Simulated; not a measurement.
System: MgO, space group P6_3/mmc (No. 194).

The given structure:
```yaml
crystal:
  lattice:
    - [3.48638, 0.00000, 0.00000]
    - [-1.74319, 3.01929, 0.00000]
    - [0.00000, 0.00000, 4.17804]
  atoms:
    - { symbol: Mg, position: [0.66667, 0.33333, 0.75000] }
    - { symbol: Mg, position: [0.33333, 0.66667, 0.25000] }
    - { symbol: O, position: [0.66667, 0.33333, 0.25000] }
    - { symbol: O, position: [0.33333, 0.66667, 0.75000] }
```

Method: homogeneous strain of a crystal along one Voigt pattern with engineering shear, fractional coordinates fixed, by plane-wave density functional theory with PAW datasets, free energies less that of the undisturbed cell, pressure positive in compression; scalar-relativistic. Level: PBE, no spin polarisation.

wave cutoff 420 eV; k mesh 6×6×6; occupations Gaussian; smearing width 0.05 eV; k shift (0, 0, 0) (mesh steps); start as given; strain pattern (0, 1, 0, 0, 0, 0) (xx yy zz yz xz xy with engineering shear).

Describe the result: the energy change, tensile stress summed over the strain pattern, pressure and gap on the k mesh against strain. The strain takes the values −0.0600, −0.0450, −0.0300, −0.0150, 0.0000, 0.0150, 0.0300, 0.0450, 0.0525, 0.0600.

The energy falls towards positive values, so the start isn't a stationary minimum along this path. The energy change is 55.17 meV/atom at strain −0.0600 and 9.16 meV/atom at 0.0600; the lowest computed point is at strain 0.0150 (−2.43 meV/atom), in a single well. The tensile stress summed over the strain pattern rises from −24.4 GPa at strain −0.0600 to 7.6 GPa at 0.0600, and changes sign near 0.018. The pressure falls from 14.9 GPa at strain −0.0600 to −2.3 GPa at 0.0600, and changes sign near 0.037. The gap on the k mesh stays open and runs from 3.744 eV at strain −0.0600 to 3.200 eV at 0.0600.

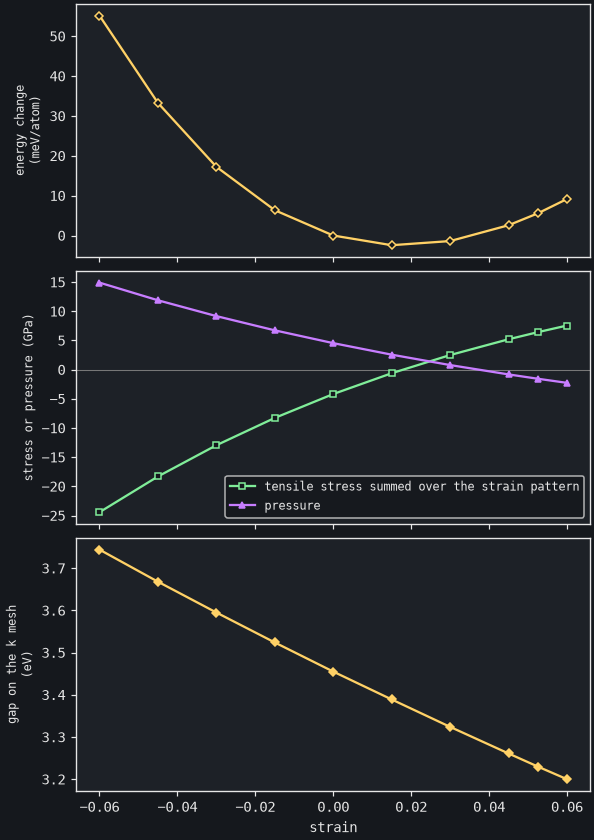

Limits of the calculation: reference crystal is not relaxed.

Cost: 10 of the runs behind this (PBE single point; inputs of 4 atoms) took 3.4 to 4.1 s of wall time each (median 3.9 s), on one thread of Intel Xeon at 2.5 GHz (Skylake/Cascade Lake). Launch command: `dft run input.yaml --threads 1 --pin off --max-ram 2560MiB --backend cpu --events-out ev --progress --plain --runs-dir out`. The hosts were shared with other jobs. The program was a development build.
